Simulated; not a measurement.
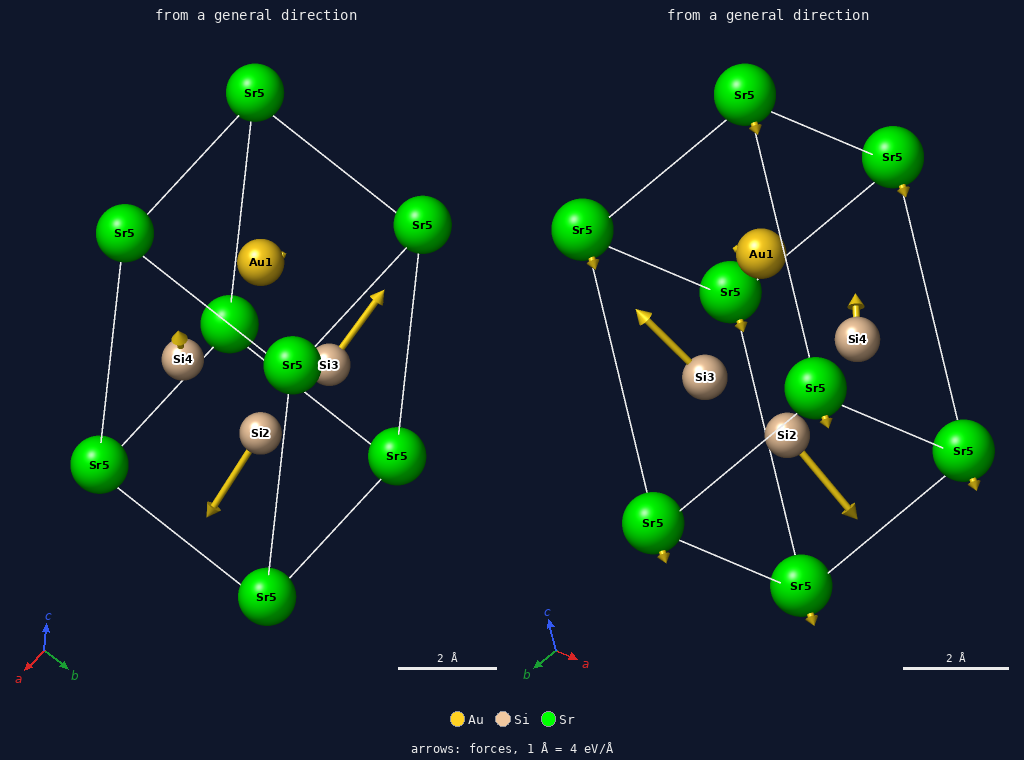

Structure drawing (spheres-only), viewed from two general directions. The outline marks the cell (the run's own, in a reduced setting). The arrows are the computed forces on the atoms.

System: SrSi3Au. Electronic-structure method: unnamed code, DFT r2SCAN, scalar-relativistic, plane waves, PAW. Parameters: E_cut = 500 eV, k-points about 0.20 Å⁻¹ apart, Gaussian smearing of 0.05 eV, no spin polarisation.

Do the forces show a relaxed structure?

Answer. No. The atoms still feel forces of up to about 6.9 eV/Å, far above a usual threshold of 0.01 to 0.03 eV/Å.

The structure comes from a structure listed in the Materials Project. The cell was then strained or its atoms displaced on purpose. It was run through an electronic-structure code as a DFT input.

Time and hardware: the r2SCAN single point behind this (5 atoms in its input) took 17 s on 4 threads of AMD EPYC 9R45 (Zen 5), with a peak memory of 1.7 GiB. The host was shared, so the time is rough. The program was a development build.
